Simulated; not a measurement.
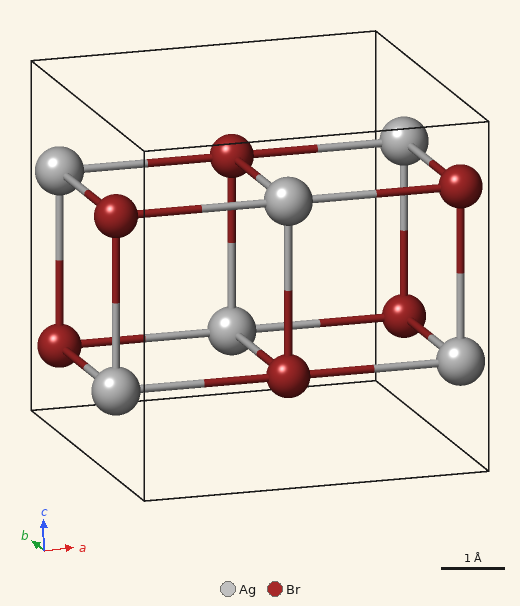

The starting point is crystalline AgBr (built on the database structure type) at its r2SCAN-relaxed geometry. Style: ball-and-stick. Shown: the conventional cell (2 times the calculation's cell), slightly off an axis. Lengths and directions refer to the drawn axes.

These are results of DFT, PBE, plane waves, PAW, not measurements. (plane-wave cutoff 420 eV; k-point mesh 6 × 6 × 4; occupations fermi dirac; smearing width 0.02 eV; no spin polarisation)

Change: All lengths are scaled by −2.3 % (volume −6.7 %). The atoms were relaxed with r2SCAN under that strain, and this is a single point on that geometry.

What is the effect?

Answer. Among the bonded contacts that change: Ag–Br 2.893 → 2.826 Å. The space group stays Fm-3m (No. 225). It costs 29.8 meV per atom. The pressure goes from 1.2 to 4.9 GPa. The forces stay under 0.01 eV/Å.

Drawn alike, the variant:

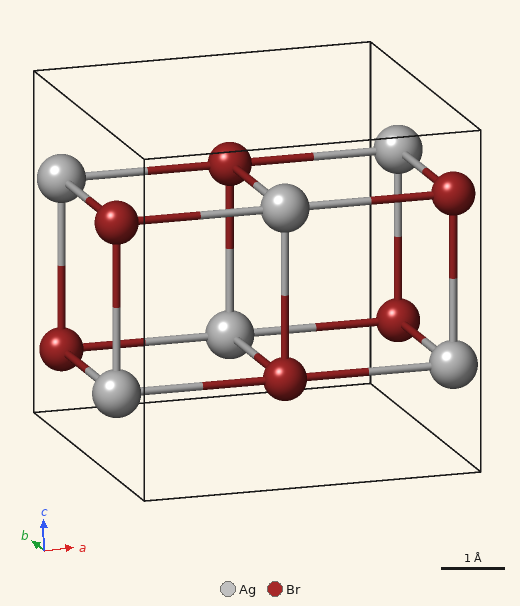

Timing: of two timed runs behind this (PBE single point; inputs of 4 atoms), the shorter needed 2.6 s of wall time and the longer 3.1 s, on 4 threads of Arm Neoverse V2. The hosts were shared, and the program was a development build.
